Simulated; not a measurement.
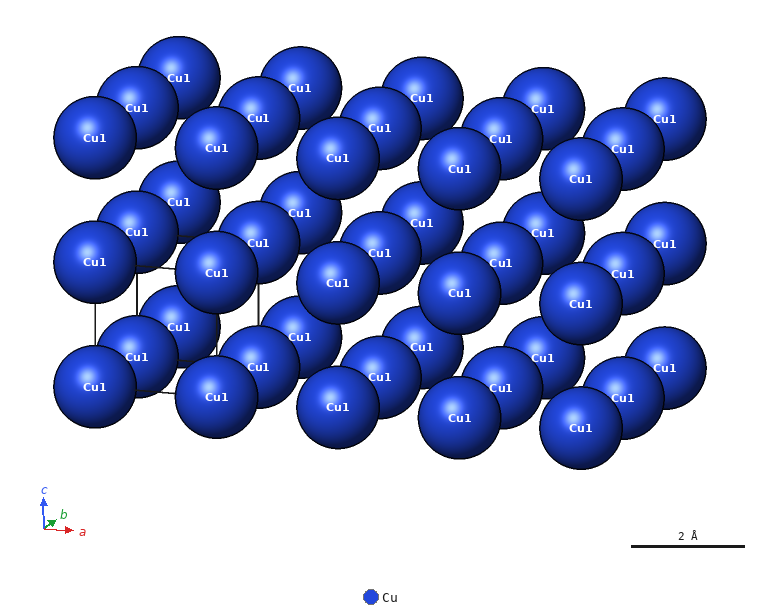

Fig. 1: The input geometry of the first run (spheres-only view of the cell of the calculation, set on other vectors, repeated 4 × 2 × 2, seen slightly off an axis; atoms are numbered from 1 in the order of the input).

# Cu: a changed input and its effect

System: Cu (Pm-3m, 1 atom in the cell).
Method of the first run: DFT, PBE, dispersion d4, plane waves, PAW, Ueff = 2 eV on Cu d, no spin polarisation.

The structure derives from an entry of the Crystallography Open Database. Text and figures count atoms from 1; the logs count them from 0 in places.

The input, the first run:
```yaml
crystal:
  lattice:
    - [-0.7621993722, 1.5243987443, 1.5243987443]
    - [1.5243987443, -0.7621993722, 1.5243987443]
    - [1.5243987443, 1.5243987443, -0.7621993722]
  atoms:
    - { symbol: Cu, position: [0.0, 0.0, 0.0] }
basis:
  ecutwfc: 420
kpoints:
  mp_grid: { grid: [32, 32, 32] }
hamiltonian:
  xc: pbe
  hubbard: { sites: [{ species: Cu, l: d, u_eff: 2.0 }], double_counting: amf }
  dispersion: d4
scf:
  occupations: { method: gaussian, width: 0.15 }
  initial_density: { chi_scale: 0.3 }
output:
  forces: true
  eigenvalues: true
  stress: true
```

Launched with:
```bash
dft run input.yaml --threads 1 --pin off --max-ram 2560MiB --backend cpu --events-out ev --progress --plain --runs-dir out
```

Hardware: 1 thread of Intel Xeon @ 2.50GHz (Skylake/Cascade Lake), 189 GiB of memory available, shared host.

Output, shortened to warnings, some set-up lines, iterations and results (the first run):
```
Basis set: ecut = 420 eV, 251 PW (Γ), exchange–correlation on 32×32×32 points (8 copies of the dense FFT grid, shifted against one another)
Symmetry: 48 space group operations
k-points: 969 of 32768
Initial density: superposition of atomic densities (chi_scale 0.3, normalization cell)
[...]
SCF iter   1: F=—  HF=-6625.920694 eV  |F-HF|=—  |Δ(HF+E_count)|=         —  Δρ=2.44e-1  dr2=4.34e0  ethr=3.10e-3  ⟨swp⟩=5.0  Hψ=67147  notcnv=0
SCF iter   2: F=—  HF=-6625.551365 eV  |F-HF|=—  |Δ(HF+E_count)|=   3.69e-1  Δρ=8.89e-2  dr2=3.00e-1  ethr=3.10e-3  ⟨swp⟩=2.9  Hψ=36480  notcnv=0  defer=365
SCF iter   3: F=—  HF=-6625.166643 eV  |F-HF|=—  |Δ(HF+E_count)|=   3.85e-1  Δρ=2.73e-2  dr2=7.75e-2  ethr=1.58e-3  ⟨swp⟩=2.5  Hψ=32823  notcnv=0  defer=421
SCF iter   4: F=—  HF=-6625.135857 eV  |F-HF|=—  |Δ(HF+E_count)|=   3.08e-2  Δρ=6.69e-3  dr2=1.27e-3  ethr=4.08e-4  ⟨swp⟩=2.6  Hψ=24158  notcnv=0  defer=421
SCF iter   5: F=—  HF=-6625.139846 eV  |F-HF|=—  |Δ(HF+E_count)|=   3.99e-3  Δρ=5.43e-3  dr2=1.74e-3  ethr=6.69e-6  ⟨swp⟩=2.0  Hψ=23829  notcnv=0  defer=421
SCF iter   6: F=—  HF=-6625.139887 eV  |F-HF|=—  |Δ(HF+E_count)|=   4.06e-5  Δρ=1.45e-3  dr2=1.37e-4  ethr=6.69e-6  ⟨swp⟩=2.1  Hψ=17353  notcnv=0  defer=421
SCF iter   7: F=—  HF=-6625.139872 eV  |F-HF|=—  |Δ(HF+E_count)|=   1.55e-5  Δρ=9.04e-5  dr2=5.27e-7  ethr=7.23e-7  ⟨swp⟩=2.1  Hψ=16914  notcnv=0  defer=421
SCF iter   8: F=—  HF=-6625.139868 eV  |F-HF|=—  |Δ(HF+E_count)|=   3.81e-6  Δρ=7.68e-7  dr2=2.32e-11  ethr=5.26e-10  ⟨swp⟩=6.6  Hψ=63481  notcnv=0
SCF iter   9: F=-6625.139868 eV  HF=-6625.139868 eV  |F-HF|=7.28e-12  |Δ(HF+E_count)|=  1.27e-11  Δρ=4.39e-7  dr2=1.41e-11  ethr=1.00e-12  ⟨swp⟩=1.2  Hψ=30940  notcnv=0
SCF 1 converged in 9 iterations: F = -6625.139868 eV  dr2 = 1.41e-11
SCF converged after 9 iterations
Free energy (F): -6625.139868 eV
Harris-Foulkes:  -6625.139868 eV  (|F-HF|=7.28e-12)
Internal energy: -6625.137127 eV  (E = F + TS)
E sigma→0 (E₀):  -6625.138497 eV
Entropy (-TS):   -0.002741 eV (-2.741 meV/atom)
Fermi energy:    16.325404 eV
--- Per-component energies (eV) ---
  E_band       = -365.707441
  E_kinetic    = 301.695350
  E_local      = -4188.769275  (includes V_loc(G=0)·N_el)
  E_nonlocal   = 391.725237
  E_hartree    = 1849.958575
  E_xc         = -89.841819
  E_vxc        = -115.965675  (∫ρ·V_xc dr)
  E_hubbard    = -0.001126  (on-site DFT+U / exact-exchange correction)
  E_vhub       = -0.002252  (the Hubbard potential's part of the band-sum identity)
  E_paw        = -1664.243291  (= ΣΔE_a)
  E_vpaw       = -454.308574  (= ΣTr[D̂ρ^β])
  E_aug_tail   = 0.000273  (compensation charges beyond the density's cutoff)
  E_ewald      = -3225.106324
  E_disp       = -0.554726  (pairwise vdW)
  E_smearing   = -0.002741  (= −TS)
  E_closure    = -0.000000  (closes the sum)
  Σ components = -6625.139868   (vs F -6625.139868, Δ=0.00e0)
DFT+U double counting: amf (around mean field; hamiltonian.hubbard.double_counting)
--- Forces (eV/Å), atoms counted from 1 ---
  atom   1  Cu     0.00000000    -0.00000000    -0.00000000
  max |Σ_I F_I| component: 3.29e-32 eV/Å
--- Stress (GPa, compression-positive) ---
       16.341074      -0.000000      -0.000000
       -0.000000      16.341074      -0.000000
       -0.000000      -0.000000      16.341074
  P = ⅓ Tr σ = 16.3411 GPa (163.411 kbar)
Occupation matrices written to [file]
```

The input of the second run differs as follows (lines with − go, lines with + come):
```diff
-  hubbard: { sites: [{ species: Cu, l: d, u_eff: 2.0 }], double_counting: amf }
-  dispersion: d4
-  initial_density: { chi_scale: 0.3 }
```

What does this change do to the results?

The total energies belong to different models, so their difference says nothing on which is more stable or more accurate. The pressure goes from 16.34 to 22.97 GPa. The SCF takes 6 iterations against 9. On the same kind of shared host the second run took about 0.4 times as long. The two runs start from different initial densities, which also moves the count.

Output, shortened to warnings, some set-up lines, iterations and results (the second run):
```
Basis set: ecut = 420 eV, 251 PW (Γ), exchange–correlation on 32×32×32 points (8 copies of the dense FFT grid, shifted against one another)
Symmetry: 48 space group operations
k-points: 969 of 32768
Initial density: superposition of atomic densities (neutral atoms: chi_scale 0, normalization atom), corrected by the library's trained network
[...]
SCF iter   1: F=—  HF=-6624.584130 eV  |F-HF|=—  |Δ(HF+E_count)|=         —  Δρ=4.84e-3  dr2=1.67e-3  ethr=1.77e-3  ⟨swp⟩=5.0  Hψ=68043  notcnv=0
SCF iter   2: F=—  HF=-6624.584094 eV  |F-HF|=—  |Δ(HF+E_count)|=   3.56e-5  Δρ=2.13e-3  dr2=3.78e-4  ethr=8.81e-6  ⟨swp⟩=1.7  Hψ=24286  notcnv=0  defer=1
SCF iter   3: F=—  HF=-6624.584047 eV  |F-HF|=—  |Δ(HF+E_count)|=   4.66e-5  Δρ=5.68e-4  dr2=2.54e-5  ethr=1.99e-6  ⟨swp⟩=1.0  Hψ=13236  notcnv=0  defer=1
SCF iter   4: F=—  HF=-6624.584031 eV  |F-HF|=—  |Δ(HF+E_count)|=   1.66e-5  Δρ=5.87e-5  dr2=1.20e-7  ethr=1.33e-7  ⟨swp⟩=2.3  Hψ=17462  notcnv=0  defer=1
SCF iter   5: F=-6624.584031 eV  HF=-6624.584031 eV  |F-HF|=1.69e-8  |Δ(HF+E_count)|=   3.76e-7  Δρ=6.58e-6  dr2=2.41e-9  ethr=6.32e-10  ⟨swp⟩=2.0  Hψ=22423  notcnv=0  defer=1
SCF iter   6: F=-6624.584031 eV  HF=-6624.584031 eV  |F-HF|=1.88e-9  |Δ(HF+E_count)|=   1.49e-9  Δρ=7.88e-7  dr2=3.04e-11  ethr=1.27e-11  ⟨swp⟩=2.9  Hψ=51171  notcnv=0
SCF 1 converged in 6 iterations: F = -6624.584031 eV  dr2 = 3.04e-11
SCF converged after 6 iterations
Free energy (F): -6624.584031 eV
Harris-Foulkes:  -6624.584031 eV  (|F-HF|=1.88e-9)
Internal energy: -6624.581287 eV  (E = F + TS)
E sigma→0 (E₀):  -6624.582659 eV
Entropy (-TS):   -0.002744 eV (-2.744 meV/atom)
Fermi energy:    16.326397 eV
--- Per-component energies (eV) ---
  E_band       = -365.672216
  E_kinetic    = 301.695750
  E_local      = -4188.829230  (includes V_loc(G=0)·N_el)
  E_nonlocal   = 391.757065
  E_hartree    = 1850.009541
  E_xc         = -89.838871
  E_vxc        = -115.961773  (∫ρ·V_xc dr)
  E_paw        = -1664.269491  (= ΣΔE_a)
  E_vpaw       = -454.353057  (= ΣTr[D̂ρ^β])
  E_aug_tail   = 0.000273  (compensation charges beyond the density's cutoff)
  E_ewald      = -3225.106324
  E_smearing   = -0.002744  (= −TS)
  E_closure    = -0.000000  (closes the sum)
  Σ components = -6624.584031   (vs F -6624.584031, Δ=0.00e0)
--- Forces (eV/Å), atoms counted from 1 ---
  atom   1  Cu     0.00000000    -0.00000000     0.00000000
  max |Σ_I F_I| component: 4.11e-32 eV/Å
--- Stress (GPa, compression-positive) ---
       22.965071      -0.000000      -0.000000
       -0.000000      22.965071      -0.000000
       -0.000000      -0.000000      22.965071
  P = ⅓ Tr σ = 22.9651 GPa (229.651 kbar)
```

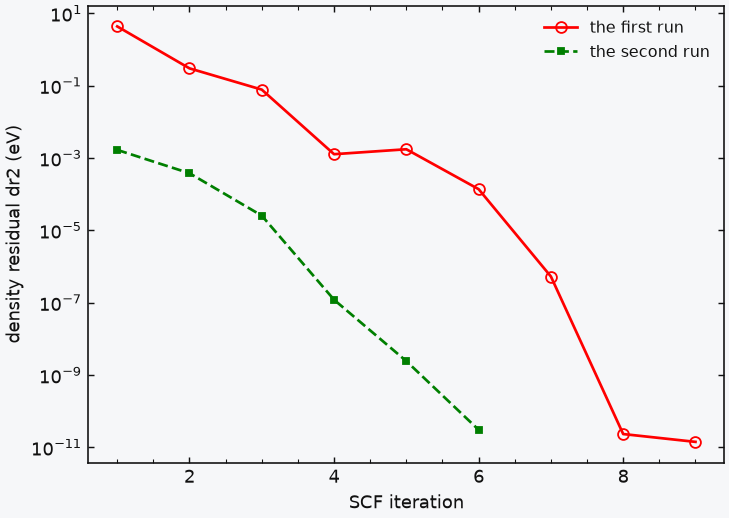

Fig. 2: Convergence of the two runs: density residual dr2 against the SCF iteration. The first run takes 9 iterations in all, and the second run takes 6.

The two runs side by side:

| quantity | the first run | the second run |
| --- | --- | --- |
| outcome | converged | converged |
| free energy per atom (eV) | −6625.1399 | −6624.5840 |
| energy per atom, smearing taken to zero (eV) | −6625.1385 | −6624.5827 |
| gap on the mesh (eV) | 0.00 | 0.00 |
| pressure (GPa) | 16.34 | 22.97 |
| largest force (eV/Å) | 0.000 | 0.000 |
| SCF iterations | 9 | 6 |
| irreducible k-points | 969 | 969 |
| plane waves at Γ | 251 | 251 |
| wall time (shared host) | 58 s | 23 s |

For the first run: The cell is under a pressure of 16.3 GPa at this level, so it is not at its volume of zero pressure. For the second run: The cell is under a pressure of 23 GPa at this level, so it is not at its volume of zero pressure.
